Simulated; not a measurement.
LiAg: several calculations on one system

**1. Relaxation**

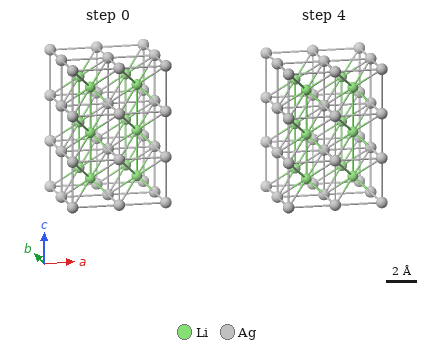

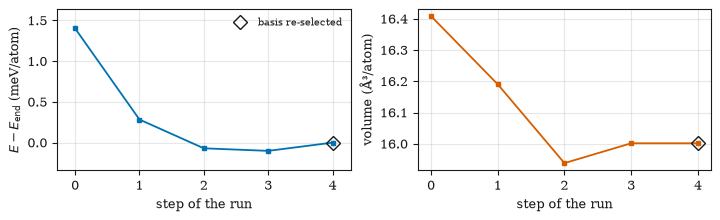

First and last geometry of a relaxation of a crystal of LiAg (set up in P4/mmm), with the history of the run. The picture is a ball-and-stick view of the cell of the calculation, repeated 2 × 2 × 3 with one cell outlined, seen slightly off an axis.

Case: biaxial strain in the a-b plane of +1.5 %; c and atoms relaxed.

The calculation used an electronic-structure code, DFT PBE, scalar-relativistic, plane waves, PAW. (plane-wave cutoff 420 eV; k-point mesh 14 × 14 × 14; occupations gaussian; smearing width 0.1 eV; no spin polarisation; cell relaxed at fixed a, b, gamma; force threshold 0.008 eV/Å; at most 40 steps)

> Read the history and describe the run.

It converged. The energy falls by 1.4 meV per atom in 3 accepted moves (4 points after the start). All forces vanish by symmetry, so only the cell relaxes. The pressure goes from −0.86 to 0.14 GPa. The SCF was repeated once at an unchanged geometry on a basis and grid sized afresh for the cell, which shifted the energy by 0.1 meV per atom at most. No atom moves by more than 0.005 Å relative to the cell. Cell: a = b unchanged at 3.227 Å, c 3.151 → 3.073 Å (−2.5 %). Volume −2.5 %. Some distances before and after: Ag–Ag 3.151 → 3.073 Å, Li–Li 3.151 → 3.073 Å, Ag–Li 2.773 → 2.751 Å. The space group stays P4/mmm (No. 123). The run took roughly 60 core-seconds on a shared host.

**2. Relaxation**

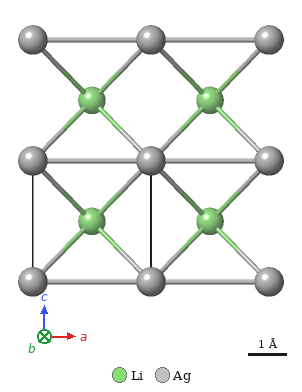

Starting structure of solid LiAg (set up in P4/mmm). Style: ball-and-stick. Shown: the cell of the calculation, repeated 2 × 1 × 2 with one cell outlined, along the b axis.

Case: biaxial strain in the a-b plane of -1.5 %; c and atoms relaxed.

These are results of an electronic-structure code, DFT PBE, scalar-relativistic, plane waves, PAW, not measurements.

Input file:
```yaml
crystal:
  lattice:
    - [3.1318562881, 0.0, 0.0]
    - [0.0, 3.1318562881, 0.0]
    - [0.0, 0.0, 3.2081654768]
  atoms:
    - { symbol: Li, position: [0.5, 0.5, 0.5] }
    - { symbol: Ag, position: [0.0, 0.0, 0.0] }
basis:
  ecutwfc: 420
kpoints:
  mp_grid: { grid: [14, 14, 14] }
hamiltonian:
  xc: pbe
scf:
  occupations: { method: gaussian, width: 0.1 }
output:
  forces: true
  stress: true
  eigenvalues: true
relax:
  adjacent_minimum: "off"
  f_tol: 0.008
  max_steps: 40
  cell: { stress_tol: 0.015, fix: [a, b, gamma] }
```

**What does the optimiser find from here?**

The atoms keep their places relative to the cell (all moves are under 0.005 Å). The volume changes by +2.5 %, with a = b unchanged at 3.132 Å, c 3.208 → 3.287 Å (+2.5 %). Near-neighbour distances that change, for instance: Li1–Ag2 2.734 → 2.758 Å. The space group stays P4/mmm (No. 123). The energy falls by 1.1 meV per atom in 3 accepted moves (4 points after the start). All forces vanish by symmetry, so only the cell relaxes. Pressure: 0.86 GPa at the start and −0.18 GPa at the end. The SCF was repeated once at an unchanged geometry on a basis and grid sized afresh for the cell, which shifted the energy by 0.1 meV per atom at most.

The end point in the same view:

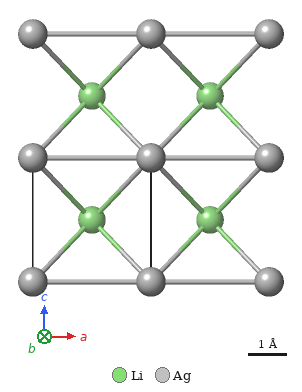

**3. A change**

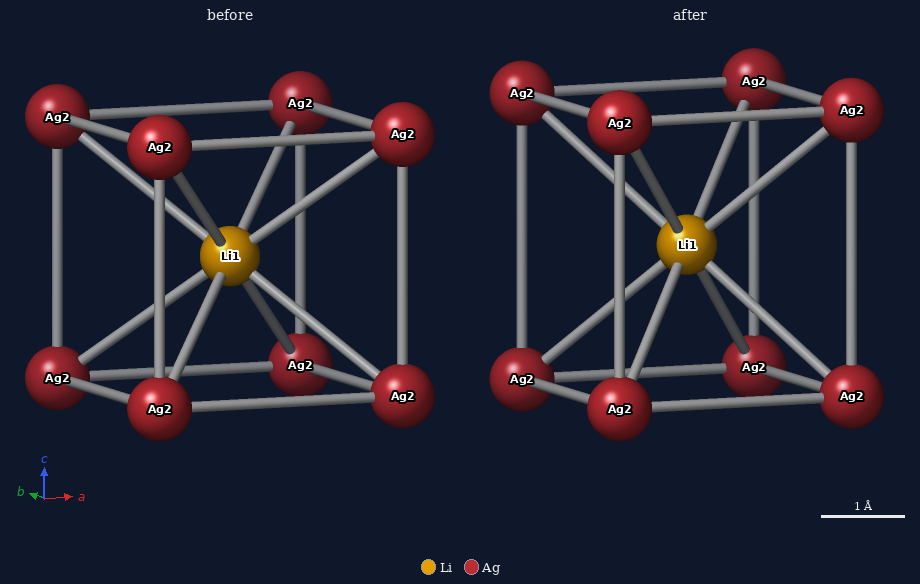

Left: solid LiAg (set up in Pm-3m). Right: the same structure after one change, at the same scale. The picture is a ball-and-stick view of the cell of the calculation, seen slightly off an axis.

Computed with DFT PBE, scalar-relativistic, plane waves, PAW. (plane-wave cutoff 420 eV; k-point mesh 14 × 14 × 14; occupations gaussian; smearing width 0.1 eV; no spin polarisation)

What was changed?

Biaxial strain in the a–b plane, −4.5 %, is applied. The c axis and the atoms are relaxed.

How do the computed properties respond?

The drawn cell changes as follows: a = b 3.180 → 3.036 Å (−4.5 %), c 3.180 → 3.481 Å (+9.5 %); the volume changes by −0.1 %. The atoms keep their places relative to the cell (all moves are under 0.005 Å). Near-neighbour distances before and after: Li–Li 3.180 → 3.036 to 3.481 Å, Ag–Ag 3.180 → 3.036 to 3.481 Å, Ag–Li 2.754 → 2.764 Å. The space group (tolerance 0.01 Å) goes from Pm-3m (No. 221) to P4/mmm (No. 123). The energy changes by less than 1 meV per atom.
